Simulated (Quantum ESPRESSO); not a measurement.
**Single-point calculation of CsCaF₃**

CsCaF₃ (Pm-3m, 5 atoms in the cell), computed with Kohn-Sham DFT of a periodic cell, LDA, GBRV 1.5 LDA, no spin polarisation (Quantum ESPRESSO 7.5).

The structure derives from a Materials Project entry. The volume is scaled by 0.94.

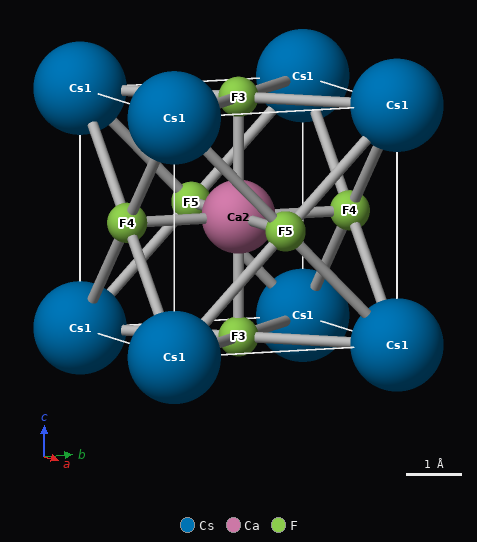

*The structure (ball-and-stick view of the cell of the calculation, seen slightly off an axis; atoms are numbered from 1 in the order of the input).*

Key numbers

- outcome: converged
- space group (tolerance 0.01 Å): Pm-3m (221)
- electrons treated: 40
- free energy: −3869.9601 eV
- Fermi energy: 4.165 eV
- gap on the k-point mesh: 7.20 eV
- pressure: −0.98 GPa
- largest force (length of the vector): under 0.001 eV/Å
- hardware: 2 threads of Intel Xeon (Granite Rapids), 64 GiB of memory available, shared host
- wall time: 14 s (CPU time 27 s)
- peak memory: 0.42 GiB

Input file
```
&CONTROL
  calculation = 'scf'
  prefix = 'pwscf'
  outdir = './tmp'
  pseudo_dir = './pseudo'
  tprnfor = .true.
  tstress = .true.
  disk_io = 'nowf'
/
&SYSTEM
  ibrav = 0
  nat = 5
  ntyp = 3
  ecutwfc = 45
  ecutrho = 360
  nbnd = 28
  occupations = 'smearing'
  smearing = 'fd'
  degauss = 0.00367493
/
&ELECTRONS
  conv_thr = 1d-09
  electron_maxstep = 120
  mixing_beta = 0.5
/
ATOMIC_SPECIES
Cs   132.9055 cs_lda_v1.uspp.F.UPF
Ca    40.0780 ca_lda_v1.uspp.F.UPF
F     18.9984 f_lda_v1.4.uspp.F.UPF
CELL_PARAMETERS angstrom
   4.4282494010    0.0000000000    0.0000000000
   0.0000000000    4.4282494010    0.0000000000
   0.0000000000    0.0000000000    4.4282494010
ATOMIC_POSITIONS crystal
Cs     0.0000000000    0.0000000000    0.0000000000
Ca     0.5000000000    0.5000000000    0.5000000000
F      0.5000000000    0.5000000000    0.0000000000
F      0.5000000000    0.0000000000    0.5000000000
F      0.0000000000    0.5000000000    0.5000000000
K_POINTS automatic
6 6 6 0 0 0
```

Command:
```bash
OMP_NUM_THREADS=1 mpirun -n 2 pw.x -nk 2 -in pw.in > pw.out
```

Output
```
This program is part of the open-source Quantum ESPRESSO suite
     for quantum simulation of materials; please cite
         "P. Giannozzi et al., J. Phys.:Condens. Matter 21 395502 (2009);
         "P. Giannozzi et al., J. Phys.:Condens. Matter 29 465901 (2017);
         "P. Giannozzi et al., J. Chem. Phys. 152 154105 (2020);
          URL
     in publications or presentations arising from this work. More details at

     Message from routine setup:
     using ibrav=0 with symmetry is DISCOURAGED, use correct ibrav instead

     K-points division:     npool     =       2
     Subspace diagonalization in iterative solution of the eigenvalue problem:
     a serial algorithm will be used

     G-vector sticks info
     --------------------
     sticks:   dense  smooth     PW     G-vecs:    dense   smooth      PW
     Sum        2009     997    293                67691    23847    3911

     Using Slab Decomposition

     bravais-lattice index     =            0
     lattice parameter (alat)  =       8.3682  a.u.
     unit-cell volume          =     585.9935 (a.u.)^3
     number of atoms/cell      =            5
     number of atomic types    =            3
     number of electrons       =        40.00
     number of Kohn-Sham states=           28
     kinetic-energy cutoff     =      45.0000  Ry
     charge density cutoff     =     360.0000  Ry
     scf convergence threshold =      1.0E-09
     mixing beta               =       0.5000
     number of iterations used =            8  plain     mixing
     Exchange-correlation=  SLA  PZ   NOGX NOGC
                           (   1   1   0   0   0   0   0)

     celldm(1)=   8.368179  celldm(2)=   0.000000  celldm(3)=   0.000000
     celldm(4)=   0.000000  celldm(5)=   0.000000  celldm(6)=   0.000000

     crystal axes: (cart. coord. in units of alat)
               a(1) = (   1.000000   0.000000   0.000000 )
               a(2) = (   0.000000   1.000000   0.000000 )
               a(3) = (   0.000000   0.000000   1.000000 )

     reciprocal axes: (cart. coord. in units 2 pi/alat)
               b(1) = (  1.000000  0.000000  0.000000 )
               b(2) = (  0.000000  1.000000  0.000000 )
               b(3) = (  0.000000  0.000000  1.000000 )

     PseudoPot. # 1 for Cs read from file:
     cs_lda_v1.uspp.F.UPF
     Pseudo is Ultrasoft + core correction, Zval =  9.0
     Generated by new atomic code, or converted to UPF format
     Using radial grid of  905 points,  6 beta functions with:
                l(1) =   0
                l(2) =   0
                l(3) =   1
                l(4) =   1
                l(5) =   2
                l(6) =   2
     Q(r) pseudized with  6 coefficients,  rinner =    1.500   1.500   1.500
                                                       1.500   1.500

     PseudoPot. # 2 for Ca read from file:
     ca_lda_v1.uspp.F.UPF
     Pseudo is Ultrasoft + core correction, Zval = 10.0
     Generated by new atomic code, or converted to UPF format
     Using radial grid of  845 points,  6 beta functions with:
                l(1) =   0
                l(2) =   0
                l(3) =   1
                l(4) =   1
                l(5) =   2
                l(6) =   2
     Q(r) pseudized with  8 coefficients,  rinner =    1.500   1.500   1.500
                                                       1.500   1.500

     PseudoPot. # 3 for F  read from file:
     f_lda_v1.4.uspp.F.UPF
     Pseudo is Ultrasoft, Zval =  7.0
     Generated by new atomic code, or converted to UPF format
     Using radial grid of  799 points,  4 beta functions with:
                l(1) =   0
                l(2) =   0
                l(3) =   1
                l(4) =   1
     Q(r) pseudized with  8 coefficients,  rinner =    0.950   0.950   0.950

     atomic species   valence    mass     pseudopotential
     Cs                9.00   132.90550     Cs( 1.00)
     Ca               10.00    40.07800     Ca( 1.00)
     F                 7.00    18.99840     F ( 1.00)

     48 Sym. Ops., with inversion, found

   Cartesian axes

     site n.     atom                  positions (alat units)
         1        Cs     tau(   1) = (   0.0000000   0.0000000   0.0000000  )
         2        Ca     tau(   2) = (   0.5000000   0.5000000   0.5000000  )
         3        F      tau(   3) = (   0.5000000   0.5000000   0.0000000  )
         4        F      tau(   4) = (   0.5000000   0.0000000   0.5000000  )
         5        F      tau(   5) = (   0.0000000   0.5000000   0.5000000  )

     number of k points=    20  Fermi-Dirac smearing, width (Ry)=  0.0037
                       cart. coord. in units 2pi/alat
        k(    1) = (   0.0000000   0.0000000   0.0000000), wk =   0.0092593
        k(    2) = (   0.0000000   0.0000000   0.1666667), wk =   0.0555556
        k(    3) = (   0.0000000   0.0000000   0.3333333), wk =   0.0555556
        k(    4) = (   0.0000000   0.0000000  -0.5000000), wk =   0.0277778
        k(    5) = (   0.0000000   0.1666667   0.1666667), wk =   0.1111111
        k(    6) = (   0.0000000   0.1666667   0.3333333), wk =   0.2222222
        k(    7) = (   0.0000000   0.1666667  -0.5000000), wk =   0.1111111
        k(    8) = (   0.0000000   0.3333333   0.3333333), wk =   0.1111111
        k(    9) = (   0.0000000   0.3333333  -0.5000000), wk =   0.1111111
        k(   10) = (   0.0000000  -0.5000000  -0.5000000), wk =   0.0277778
        k(   11) = (   0.1666667   0.1666667   0.1666667), wk =   0.0740741
        k(   12) = (   0.1666667   0.1666667   0.3333333), wk =   0.2222222
        k(   13) = (   0.1666667   0.1666667  -0.5000000), wk =   0.1111111
        k(   14) = (   0.1666667   0.3333333   0.3333333), wk =   0.2222222
        k(   15) = (   0.1666667   0.3333333  -0.5000000), wk =   0.2222222
        k(   16) = (   0.1666667  -0.5000000  -0.5000000), wk =   0.0555556
        k(   17) = (   0.3333333   0.3333333   0.3333333), wk =   0.0740741
        k(   18) = (   0.3333333   0.3333333  -0.5000000), wk =   0.1111111
        k(   19) = (   0.3333333  -0.5000000  -0.5000000), wk =   0.0555556
        k(   20) = (  -0.5000000  -0.5000000  -0.5000000), wk =   0.0092593

     Dense  grid:    67691 G-vectors     FFT dimensions: (  54,  54,  54)

     Smooth grid:    23847 G-vectors     FFT dimensions: (  36,  36,  36)

     Initial potential from superposition of free atoms

     starting charge      39.9634, renormalised to      40.0000
     Starting wfcs are   35 randomized atomic wfcs

     Self-consistent Calculation

     iteration #  1     ecut=    45.00 Ry     beta= 0.50
     Davidson diagonalization with overlap
     ethr =  1.00E-02,  avg # of iterations =  2.0

     total energy              =    -284.23987472 Ry
     estimated scf accuracy    <       0.59348341 Ry

     iteration #  2     ecut=    45.00 Ry     beta= 0.50
     Davidson diagonalization with overlap
     ethr =  1.48E-03,  avg # of iterations =  2.1

     total energy              =    -284.40629255 Ry
     estimated scf accuracy    <       0.17955353 Ry

     iteration #  3     ecut=    45.00 Ry     beta= 0.50
     Davidson diagonalization with overlap
     ethr =  4.49E-04,  avg # of iterations =  2.7

     total energy              =    -284.43633143 Ry
     estimated scf accuracy    <       0.00642569 Ry

     iteration #  4     ecut=    45.00 Ry     beta= 0.50
     Davidson diagonalization with overlap
     ethr =  1.61E-05,  avg # of iterations =  6.9

     total energy              =    -284.43677751 Ry
     estimated scf accuracy    <       0.00017171 Ry

     iteration #  5     ecut=    45.00 Ry     beta= 0.50
     Davidson diagonalization with overlap
     ethr =  4.29E-07,  avg # of iterations =  3.9

     total energy              =    -284.43681564 Ry
     estimated scf accuracy    <       0.00001071 Ry

     iteration #  6     ecut=    45.00 Ry     beta= 0.50
     Davidson diagonalization with overlap
     ethr =  2.68E-08,  avg # of iterations =  5.0

     total energy              =    -284.43682020 Ry
     estimated scf accuracy    <       0.00000052 Ry

     iteration #  7     ecut=    45.00 Ry     beta= 0.50
     Davidson diagonalization with overlap
     ethr =  1.30E-09,  avg # of iterations =  2.5

     total energy              =    -284.43682031 Ry
     estimated scf accuracy    <       0.00000003 Ry

     iteration #  8     ecut=    45.00 Ry     beta= 0.50
     Davidson diagonalization with overlap
     ethr =  8.37E-11,  avg # of iterations =  2.8

     End of self-consistent calculation

          k = 0.0000 0.0000 0.0000 (  2945 PWs)   bands (ev):

   -31.9906 -16.1397 -15.8860 -15.8860 -14.1287 -13.4301 -13.4301 -13.4301
    -1.2187  -1.2187  -1.2187   2.2700   2.2700   2.2700   2.3589   2.3589
     2.3589   2.8305   2.8305   2.8305  10.0351  10.9271  10.9271  11.3790
    11.3790  11.3790  14.1348  14.1348

          k = 0.0000 0.0000 0.1667 (  2990 PWs)   bands (ev):

   -31.9889 -16.1944 -15.9737 -15.8852 -14.1511 -13.4284 -13.4284 -13.1902
    -1.2289  -1.1790  -1.1790   2.0465   2.2141   2.2141   2.3128   2.3384
     2.3384   2.5902   2.7770   2.7770  10.4685  11.1541  11.3634  11.4785
    11.6258  11.6258  14.0840  14.4284

          k = 0.0000 0.0000 0.3333 (  2986 PWs)   bands (ev):

   -31.9857 -16.4012 -15.9929 -15.8835 -14.1950 -13.4251 -13.4251 -12.7644
    -1.2482  -1.0945  -1.0945   1.5723   2.0417   2.0417   2.2064   2.2237
     2.3702   2.3702   2.6584   2.6584  11.2506  11.6722  11.7153  12.2125
    12.2125  12.5662  13.9329  14.4315

          k = 0.0000 0.0000-0.5000 (  2946 PWs)   bands (ev):

   -31.9840 -16.5062 -15.9811 -15.8827 -14.2172 -13.4235 -13.4235 -12.5675
    -1.2573  -1.0493  -1.0493   1.3289   1.9500   1.9500   2.0475   2.1805
     2.4094   2.4094   2.5810   2.5810  11.6661  11.8633  11.9870  12.6218
    12.6218  13.2889  13.8101  14.0343

          k = 0.0000 0.1667 0.1667 (  2981 PWs)   bands (ev):

   -31.9873 -16.2120 -16.0623 -15.9226 -14.1693 -13.4268 -13.1925 -13.1854
    -1.2843  -1.1423  -1.1364   1.9184   2.0961   2.1926   2.2124   2.2624
     2.3856   2.3993   2.7219   2.7826  10.8506  11.4206  11.5620  11.6574
    11.8458  11.9057  14.1812  14.5517

          k = 0.0000 0.1667 0.3333 (  2997 PWs)   bands (ev):

   -31.9840 -16.3919 -16.1100 -15.9236 -14.2049 -13.4236 -13.1864 -12.7635
    -1.3216  -1.1482  -1.0454   1.5251   1.8884   1.9830   2.0523   2.2760
     2.2900   2.4270   2.6024   2.7095  11.5437  11.7759  11.9322  12.2729
    12.3901  12.7633  13.9224  14.3719

          k = 0.0000 0.1667-0.5000 (  2974 PWs)   bands (ev):

   -31.9824 -16.4971 -16.1026 -15.9206 -14.2228 -13.4220 -13.1851 -12.5667
    -1.3211  -1.1735  -0.9964   1.2938   1.7705   1.9262   1.9581   2.2945
     2.3090   2.4691   2.5297   2.6167  11.9259  11.9271  12.3708  12.4256
    12.7560  12.8325  14.0465  14.4363

          k = 0.0000 0.3333 0.3333 (  2984 PWs)   bands (ev):

   -31.9808 -16.3871 -16.3480 -15.9277 -14.2244 -13.4205 -12.7646 -12.7586
    -1.4240  -1.2926  -0.9393   1.3771   1.5806   1.6607   2.0796   2.0816
     2.3900   2.4873   2.5477   2.7905  11.9081  11.9108  12.1726  12.2711
    13.0910  13.5249  13.9270  14.5879

          k = 0.0000 0.3333-0.5000 (  2998 PWs)   bands (ev):

   -31.9792 -16.4786 -16.3577 -15.9257 -14.2343 -13.4190 -12.7607 -12.5651
    -1.4404  -1.3957  -0.8816   1.2124   1.4370   1.5861   1.9788   2.1012
     2.4249   2.5380   2.5731   2.7698  12.0292  12.0330  12.1704  12.2036
    13.2878  13.8877  14.6332  14.9179

          k = 0.0000-0.5000-0.5000 (  3016 PWs)   bands (ev):

   -31.9776 -16.4693 -16.4693 -15.9251 -14.2401 -13.4175 -12.5643 -12.5643
    -1.4965  -1.4965  -0.8187   1.1150   1.3064   1.4346   1.9927   1.9927
     2.3700   2.6728   2.6728   2.7873  11.7399  12.0768  12.0768  12.3105
    13.7189  14.7408  15.4098  15.7099

          k = 0.1667 0.1667 0.1667 (  2995 PWs)   bands (ev):

   -31.9857 -16.2203 -16.0610 -16.0610 -14.1834 -13.1949 -13.1841 -13.1841
    -1.2822  -1.2822  -1.0279   1.7839   2.0610   2.0610   2.2062   2.2062
     2.2318   2.4650   2.7261   2.7261  11.1924  11.6679  11.6679  11.9244
    11.9244  12.1742  14.4779  14.4784

          k = 0.1667 0.1667 0.3333 (  2977 PWs)   bands (ev):

   -31.9824 -16.3841 -16.1323 -16.0585 -14.2108 -13.1889 -13.1814 -12.7625
    -1.3723  -1.2797  -1.0168   1.4780   1.7641   1.9926   2.0287   2.2126
     2.2607   2.4885   2.6013   2.6850  11.7666  11.9226  12.1623  12.3580
    12.3927  12.8089  13.9296  14.3567

          k = 0.1667 0.1667-0.5000 (  2976 PWs)   bands (ev):

   -31.9808 -16.4897 -16.1250 -16.0572 -14.2246 -13.1876 -13.1801 -12.5659
    -1.3937  -1.2793  -1.0434   1.2686   1.6986   1.9189   1.9748   2.2374
     2.3654   2.4574   2.5442   2.5918  11.9001  12.2560  12.4555  12.5357
    12.8466  13.0798  13.1898  14.5310

          k = 0.1667 0.3333 0.3333 (  2975 PWs)   bands (ev):

   -31.9792 -16.3815 -16.3460 -16.0879 -14.2225 -13.1826 -12.7636 -12.7577
    -1.4894  -1.4167  -1.0754   1.3559   1.6574   1.6753   2.0623   2.1491
     2.2929   2.5107   2.5916   2.7582  11.9818  11.9869  12.3352  12.4951
    12.9103  13.4812  13.7596  14.8485

          k = 0.1667 0.3333-0.5000 (  2998 PWs)   bands (ev):

   -31.9776 -16.4747 -16.3558 -16.0861 -14.2283 -13.1813 -12.7597 -12.5643
    -1.5286  -1.4914  -1.1184   1.2028   1.5886   1.6428   2.0104   2.2230
     2.2575   2.5658   2.5896   2.7525  11.8685  12.1864  12.3323  12.5212
    13.3670  13.6581  13.8091  14.8977

          k = 0.1667-0.5000-0.5000 (  2980 PWs)   bands (ev):

   -31.9759 -16.4671 -16.4671 -16.0855 -14.2303 -13.1800 -12.5635 -12.5635
    -1.5916  -1.5916  -1.1547   1.1101   1.4362   1.6671   2.1003   2.1338
     2.1338   2.6743   2.6743   2.7900  11.7956  12.0894  12.0894  12.5852
    13.9244  14.1998  14.1998  15.0037

          k = 0.3333 0.3333 0.3333 (  3007 PWs)   bands (ev):

   -31.9760 -16.3784 -16.3422 -16.3422 -14.2185 -12.7647 -12.7557 -12.7557
    -1.6128  -1.6128  -1.3544   1.2845   1.6557   1.6557   1.9256   2.2829
     2.2829   2.6817   2.6817   2.6845  11.9576  12.1559  12.1559  12.9034
    13.2491  13.2491  14.4259  14.4259

          k = 0.3333 0.3333-0.5000 (  3010 PWs)   bands (ev):

   -31.9743 -16.4668 -16.3604 -16.3403 -14.2164 -12.7608 -12.7548 -12.5626
    -1.6898  -1.6712  -1.4947   1.1530   1.5593   1.6561   2.0045   2.3447
     2.3573   2.6301   2.7211   2.7321  11.8243  12.0945  12.2578  13.0641
    13.1935  13.3395  14.3488  15.4245

          k = 0.3333-0.5000-0.5000 (  3008 PWs)   bands (ev):

   -31.9727 -16.4628 -16.4628 -16.3482 -14.2104 -12.7568 -12.5617 -12.5617
    -1.7641  -1.7641  -1.6446   1.0672   1.4394   1.6210   2.2011   2.3568
     2.3568   2.7260   2.7260   2.7954  11.8421  11.9850  11.9850  13.0702
    13.4161  13.4161  14.8134  15.5792

          k =-0.5000-0.5000-0.5000 (  3016 PWs)   bands (ev):

   -31.9711 -16.4606 -16.4606 -16.4606 -14.2005 -12.5609 -12.5609 -12.5609
    -1.8431  -1.8431  -1.8431   0.9966   1.4409   1.4409   2.4189   2.4189
     2.4189   2.7980   2.7980   2.7980  11.8427  11.8427  11.8427  13.2548
    13.2548  13.2548  15.8831  15.8831

     the Fermi energy is     4.1647 ev

!    total energy              =    -284.43682031 Ry
     estimated scf accuracy    <          6.9E-10 Ry
     smearing contrib. (-TS)   =      -0.00000000 Ry
     internal energy E=F+TS    =    -284.43682031 Ry

     The total energy is F=E-TS. E is the sum of the following terms:
     one-electron contribution =    -111.61409099 Ry
     hartree contribution      =      76.96112929 Ry
     xc contribution           =     -69.72937353 Ry
     ewald contribution        =    -180.05448508 Ry

     convergence has been achieved in   8 iterations

     Forces acting on atoms (cartesian axes, Ry/au):

     atom    1 type  1   force =     0.00000000    0.00000000    0.00000000
     atom    2 type  2   force =     0.00000000    0.00000000    0.00000000
     atom    3 type  3   force =     0.00000000    0.00000000    0.00000000
     atom    4 type  3   force =     0.00000000    0.00000000    0.00000000
     atom    5 type  3   force =     0.00000000    0.00000000    0.00000000

     Total force =     0.000000     Total SCF correction =     0.000000

     Computing stress (Cartesian axis) and pressure

          total   stress  (Ry/bohr**3)                   (kbar)     P=       -9.77
  -0.00006644   0.00000000   0.00000000           -9.77        0.00        0.00
   0.00000000  -0.00006644   0.00000000            0.00       -9.77        0.00
   0.00000000   0.00000000  -0.00006644            0.00        0.00       -9.77

=------------------------------------------------------------------------------=
   JOB DONE.
=------------------------------------------------------------------------------=
```

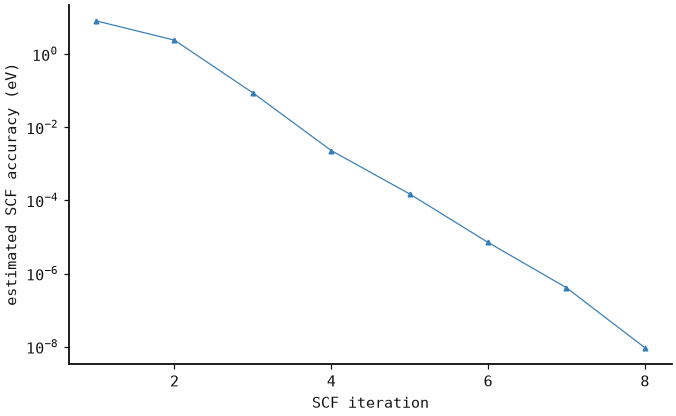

*Convergence of the self-consistent field: estimated SCF accuracy against the iteration.*

The field takes 8 iterations in all.
